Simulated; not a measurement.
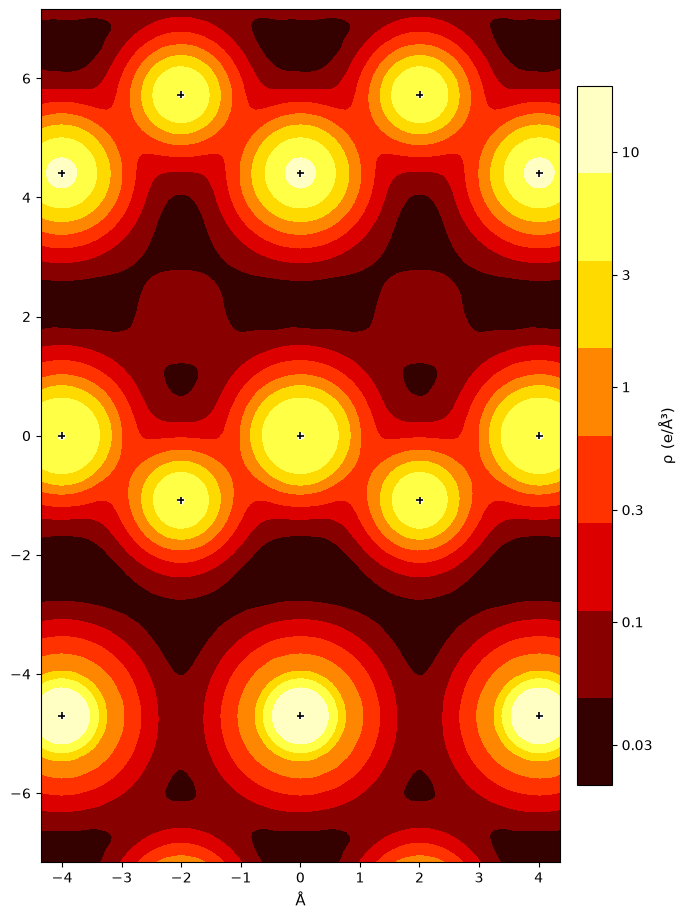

The valence electron density on a plane through atoms (crosses mark nuclei in the plane).

Method: DFT PBEsol, scalar-relativistic, plane waves, PAW.

Candidates:
A. BiPbIO2, a = 4.01 Å, b = 4.01 Å, c = 13.62 Å, α = 90.00°, β = 90.00°, γ = 90.00°. Space group I4mm; a cell that goes back to a database of computed crystals (as listed there, or changed since), not necessarily the ambient phase.
B. SrSn2As2, a = 4.21 Å, b = 4.21 Å, c = 26.44 Å, α = 90.00°, β = 90.00°, γ = 120.00°. Space group R-3m.

> Which system is this?

Candidate A: BiPbIO2 on the (100) plane of the conventional cell, which holds Bi, Pb, I and O. Bi–O (2.28 Å): ρ is about 0.53 e/Å³ halfway. Pb–O (2.40 Å): ρ at the midpoint is about 0.4 e/Å³.

Of two timed runs behind this (PBEsol cell relaxation), the shorter needed 80 s of wall time and the longer 2.7 min, on 2 to 4 threads of Intel Xeon Platinum 8375C (Ice Lake) or Intel Xeon Platinum 8488C (Sapphire Rapids). Shared hosts; development build.
